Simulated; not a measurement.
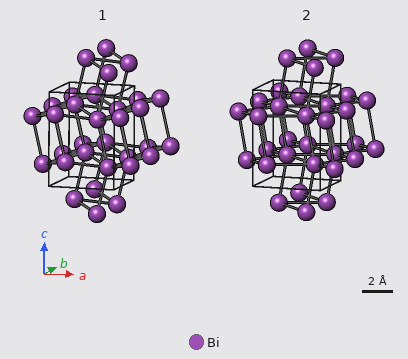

Two geometries of a crystal of Bi (set up in P2_1/m), drawn at one scale. One is the start of a relaxation, the other its converged end. The picture is a ball-and-stick view of the cell of the calculation, repeated 1 × 2 × 1 with one cell outlined, seen slightly off an axis.

The calculation used DFT PBE+D3(BJ), scalar-relativistic, plane waves, PAW. Set-up: plane-wave cutoff 420 eV; k-point mesh 10 × 10 × 8; occupations gaussian; smearing width 0.1 eV; no spin polarisation; cell and atoms relaxed; force threshold 0.005 eV/Å; at most 80 steps.

Question: Which geometry has the lower energy?

Answer: Structure 1 is the relaxed one. After 11 accepted moves (14 points after the start) the energy has fallen by 93.2 meV per cell of the calculation. Largest force component: 0.13 eV/Å at the start, 0.0004 eV/Å at the end. The pressure goes from −1.75 to 0.00 GPa. The line search rejected the trial steps at points 5, 8 of the run, counted from 0. At 1 point the geometry stayed and the basis and grid were re-selected for the new cell (energy shift of 2.1 meV per cell of the calculation at most each time). The largest moves relative to the cell, 0.30 Å, are those of Bi atoms. The drawn cell changes as follows: a 4.732 → 4.545 Å (−3.9 %), b 4.611 → 4.523 Å (−1.9 %), c 6.501 → 6.373 Å (−2.0 %), β 90.9° → 90.1°; the volume changes by −7.6 %. Near-neighbour distances that change, for instance: Bi–Bi 3.503 → 3.256 Å, Bi–Bi 3.120 → 3.254 Å, Bi–Bi 3.312 → 3.271 Å, Bi–Bi 3.295 → 3.274 Å. Bond angles that change, for instance: Bi–Bi–Bi 171.9° → 160.1°, Bi–Bi–Bi 98.8° → 109.1°, Bi–Bi–Bi 81.2° → 70.9°. The space group, which depends on the tolerance, stays P2_1/m (No. 11). The run took of the order of 9 core-minutes on a shared host.
